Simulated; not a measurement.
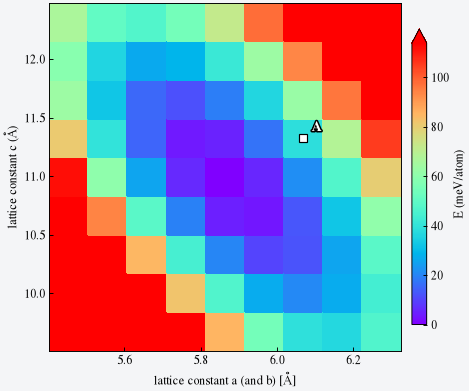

CdGa2Se4 (I-4, No. 82; 7 atoms in the cell). The energy is mapped over the lattice constants a and c of the conventional cell. The first coordinate is: lattice constant a (and b); the second: lattice constant c. Nothing is relaxed (fractional coordinates fixed). Grid: 9 × 9 points. Energies: meV/atom, counted from the lowest grid point. The cutoff or the k-mesh is coarse on purpose, so the values aren't converged. Method: DFT PBE, scalar-relativistic, plane waves, PAW. Settings: cutoff 420 eV, k-mesh 4×4×4, gaussian smearing 0.05 eV, no spin polarisation.

Drawn: one coloured cell a grid point, one colour for all values above the top of the scale, the point A.

Q: Which way does the force act at A, and how strong is it?

A: A, at lattice constant a (and b) = 6.069 Å, lattice constant c = 11.325 Å, is not a stationary point. The computed force is 250 meV/atom for each Å towards smaller values of lattice constant a (and b) and 62 meV/atom for each Å towards smaller values of lattice constant c.

The run behind this (7 atoms in its input) took 7.9 min on 2 threads of Intel Xeon Platinum 8488C (Sapphire Rapids). Launch command: `dft run input.yaml --threads 2 --pin off --max-ram 4096MiB --backend cpu --events-out ev --progress --plain --runs-dir out`. The host was shared, so the time is rough. The program was a development build.
